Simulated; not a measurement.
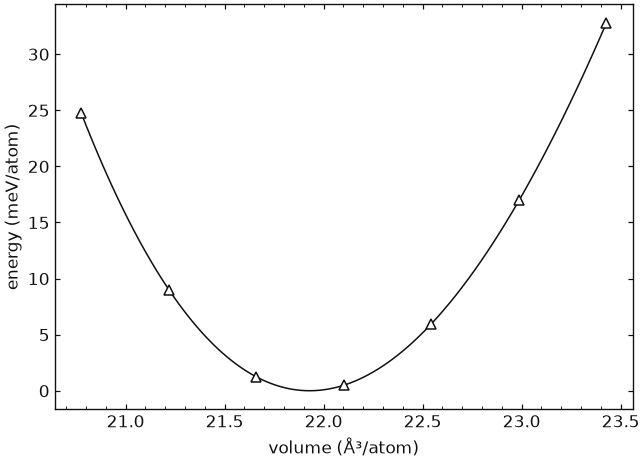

The picture above shows the energy against volume for Sn₂Pt, space group Fm-3m (No. 225).

Structure:
```xyz
3
Lattice="0.0000 3.2125 3.2125 3.2125 0.0000 3.2125 3.2125 3.2125 0.0000" Properties=species:S:1:pos:R:3 pbc="T T T"
Pt    0.0000    0.0000    0.0000
Sn    4.8187    4.8187    4.8187
Sn    1.6062    1.6062    1.6062
```

Calculation: plane-wave DFT, no spin polarisation; energies at scaled volumes of the given cell, shape and fractions fixed, counted from the fit's minimum, third-order Birch-Murnaghan fit. Level: LDA.

- k mesh: 7×7×7
- occupations: Fermi–Dirac
- smearing width: 0.05 eV
- potentials: built-in PAW
- wave cutoff: 420 eV
- density cutoff: 1680 eV

From this curve and the settings, what does the calculation give for the pressure at the same points?

The pressure falls from 7.24 GPa at volume 20.78 Å³/atom to −6.53 GPa at 23.43 Å³/atom, and changes sign near 21.94 Å³/atom.

```tsv
volume (Å³/atom)	pressure (GPa)
20.78	7.24
21.22	4.20
21.66	1.50
22.10	-0.91
22.54	-3.03
22.99	-4.90
23.43	-6.53
```

Note: spin-orbit coupling left out, heavy elements.

A run of the LDA equation of state behind this (3 atoms in its input) needed 8.7 s (wall time) on 2 threads of Arm Neoverse V2. The host was shared, so the time is rough. The program was a development build.
